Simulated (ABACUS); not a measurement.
System: zincblende BN, space group F-43m, 2 atoms in the primitive cell. The cell is scaled uniformly. Level of theory: TASK, SG15 ONCV 1.2 PBE, no spin polarisation, no spin-orbit coupling, 8×8×8 k mesh, 1320 eV cutoff; code ABACUS 3.10.1.

At a = 3.650 Å the lowest conduction levels at the points plotted lie 5.52 eV (X) and 8.30 eV (K) above the valence top at Γ.

How does each level move from a = 3.552 Å to a = 3.697 Å?

X falls by 0.08 eV and K falls by 0.38 eV. Straight lines against ln V have slopes of −0.7 eV at X and −3.1 eV at K. The lowest is the one at X, over the whole range, so among these points the gap stays indirect.

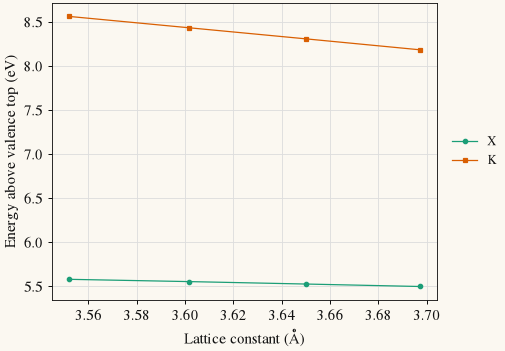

Lowest conduction level at each named k point, counted from the valence-band top at Γ.

| cell | X (eV) | K (eV) |
| --- | --- | --- |
| a = 3.552 Å | 5.58 | 8.56 |
| a = 3.602 Å | 5.55 | 8.43 |
| a = 3.650 Å | 5.52 | 8.30 |
| a = 3.697 Å | 5.50 | 8.18 |

The potentials were made for another functional. The usual form of BN is layered hexagonal. Γ is left out: the lowest level there has a kink along the series, as when two levels cross.

Timing: 4 timed runs behind this (TASK equation of state; inputs of 2 atoms) needed 3.1 to 3.9 s of wall time each, on 4 MPI ranks of AMD EPYC 9R14 (Zen 4). Launch command: `OMP_NUM_THREADS=1 mpirun -np 4 abacus > log`. The hosts were shared, so the times are rough.
